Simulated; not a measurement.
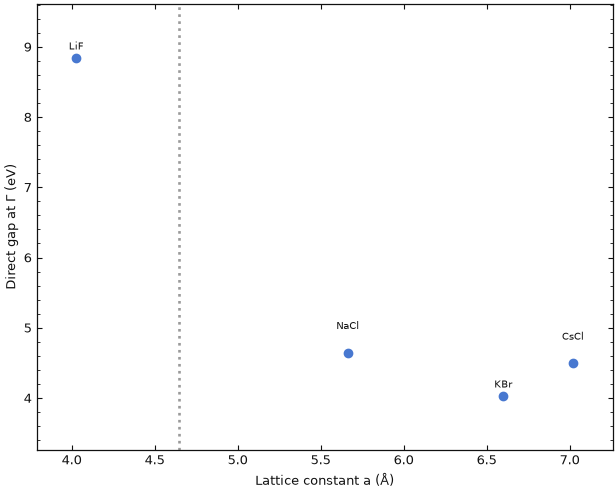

Direct gap at Γ, for five rocksalt crystals against the lattice constant, each in its database cell. All by the program with LDA, without spin-orbit coupling, no moments; potentials: built-in PAW set (LiF, NaF, NaCl and CsCl); built-in PAW (KBr).

| compound | a (Å) | k mesh | Γ (eV) |
| --- | --- | --- | --- |
| LiF | 4.028 | 10×10×10 | 8.84 |
| NaCl | 5.663 | 8×8×8 | 4.65 |
| KBr | 6.600 | 7×7×7 | 4.03 |
| CsCl | 7.020 | 8×8×8 | 4.49 |

### NaF (a = 4.647 Å, dotted line) is left out. Estimate its value at Γ.

A straight line through the other values at Γ gives 7.34 eV. The run gives 5.93 eV at Γ, so the line misses by 1.41 eV: a straight line in the lattice constant doesn't capture this level.

### Does the value at Γ follow the lattice constant?

Loosely: it tends to fall by about 1.3 eV per Å (correlation −0.87). More than one element changes from compound to compound, so size isn't the only cause. The lowest value is 4.03 eV (KBr) and the highest 8.84 eV (LiF).

The PAW data sets were made with another functional. LDA, GGA and most meta-GGA functionals understate gaps. Spin-orbit coupling is left out, which matters for Cs and Br. The usual form of CsCl is CsCl-type.

Cost: 5 timed runs behind this (inputs of 2 atoms) needed 0.62 to 3.1 s of wall time each (median 2.7 s), on 1 to 2 threads of AMD EPYC 9R45 (Zen 5) or Arm Neoverse V1 (where recorded). Of these: LDA band structure, 3.1 s on 2 threads. Some hosts were shared, and the program was a development build.
